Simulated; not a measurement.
Input file:

```
crystal:
  lattice:
    - [2.458917586, 0.0, 0.0]
    - [-1.229458793, 2.1294850953, 0.0]
    - [0.0, 0.0, 33.657722635]
  atoms:
    - { symbol: C, position: [0.6666666667, 0.3333333333, 0.2228314756] }
    - { symbol: C, position: [0.3333333333, 0.6666666667, 0.222841827] }
    - { symbol: C, position: [0.6666666667, 0.3333333333, 0.4463358775] }
    - { symbol: C, position: [0.3333333333, 0.6666666667, 0.4463462289] }
    - { symbol: C, position: [0.3333333333, 0.6666666667, 0.5536537711] }
    - { symbol: C, position: [0.0, 0.0, 0.5536641225] }
    - { symbol: C, position: [0.0, 0.0, 0.7771685244] }
    - { symbol: C, position: [0.3333333333, 0.6666666667, 0.777158173] }
basis:
  ecutwfc: 420
kpoints:
  mp_grid: { grid: [15, 15, 1] }
hamiltonian:
  xc: pbesol
scf:
  occupations: { method: gaussian, width: 0.1 }
output:
  forces: true
  stress: true
  eigenvalues: true
  write_density: true
  write_potential: true
  elf: true
  volumetric_format: npy
efield:
  axis: 3
  dipole_correction: true
  ramp_width: 0.04
```

Run with:

```sh
dft run input.yaml --threads 1 --pin off --max-ram 2560MiB --backend cpu --events-out ev --progress --plain --runs-dir out
```

These are results of DFT PBEsol, scalar-relativistic, plane waves, PAW, not measurements.

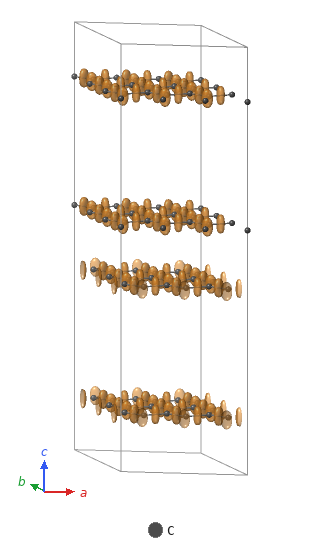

C (slab). Isosurface of the electron localisation function at 0.85 (orange), seen slightly off an axis. Core shells and regions of very low density are left out. Sticks mark near contacts.

Q: What do the ELF domains correspond to?

A: At this value the surface marks out twelve regions between bonded C–C atoms, counted in one cell of 8 atoms. Counts are for one cell; the picture repeats the cell along the surface. Profiles from the grid: C–C (1.42 Å): the ELF peaks at about 0.95 between the atoms.

Timing: the PBEsol single point behind this (8 atoms in its input) took 13 s of wall time on one thread of Arm Neoverse V2, with a peak memory of 0.38 GiB. The host was shared, and the program was a development build.
